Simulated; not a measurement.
Cell and atoms:

```
CELL_PARAMETERS angstrom
3.14998 0.00000 0.00000
-1.57499 2.72797 0.00000
0.00000 0.00000 6.64743
ATOMIC_POSITIONS crystal
Mo 0.00000 0.00000 0.00000
S 0.66667 0.33333 0.23563
S 0.66667 0.33333 0.76437
```

> Summarise the structure in words.

This is MoS2. Space group P-6m2 (No. 187), lattice primitive hexagonal. The cell has 3 atoms, namely 1 Mo, 2 S. About every Mo there are six S in a trigonal prismatic arrangement at 2.40 Å. Each S has three Mo in a trigonal pyramidal arrangement at 2.40 Å. Some metal-metal contacts may not be counted. The contacts within bonding distance build MoS2 layers parallel to (001).

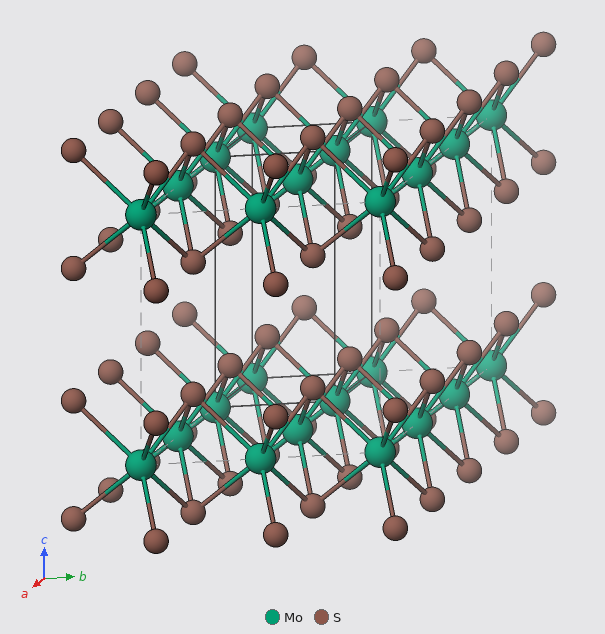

Shown here is a ball-and-stick view of the crystal, taken slightly off an axis. The conventional unit cell (solid box) is repeated to 3×2×1 cells. Some atoms of the next cells are drawn as well.

Its origin is a structure listed in the Materials Project. Earlier steps of the study, as a rule a relaxation of our own, may have changed the cell and positions, so they can lie some per cent off the listed ones. It was run through an electronic-structure code as a DFT input.

A run of the PBE+D3(BJ) single point behind this (36 atoms in its input) took 5.1 s (wall time) on 4 threads of AMD EPYC 9R45 (Zen 5), with a peak memory of 1.6 GiB. Launch command: `dft run input.yaml --threads 4 --pin off --max-ram 10240MiB --backend cpu --events-out ev --progress --plain --runs-dir out`. The host was shared with other jobs. The program was a development build.
